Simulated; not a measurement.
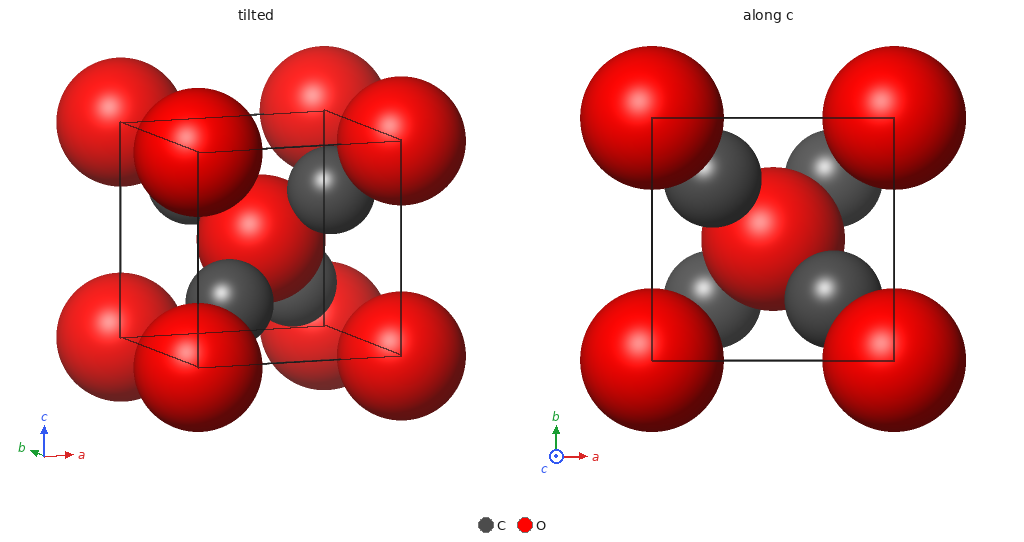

Drawn in the space-filling manner and seen slightly off an axis and along the c axis. The frame is the conventional unit cell; atoms at its boundary are shown with their periodic copies.

Size of the cell: a = 3.74 Å, b = 3.74 Å, c = 3.74 Å, α = 90.00°, β = 90.00°, γ = 90.00°.

> Read off the composition.

C$_{2}$O. The cell holds 4 C, 2 O, counting shared atoms by their share.

> Name the space group.

Pn-3m (No. 224), with C on 4b and O on 2a.

> Structure type?

Cuprite (Cu₂O) type.

The structure comes from a structure as deposited in the Crystallography Open Database, with elements exchanged, so it need not be a known form of the compound. Atoms and cell were optimised with the program, DFT PBEsol, scalar-relativistic, plane waves, PAW.

The PBEsol cell relaxation behind this (6 atoms in its input) took 16 s on one thread of Arm Neoverse V1, with a peak memory of 0.34 GiB. The host was shared, and the program was a development build.
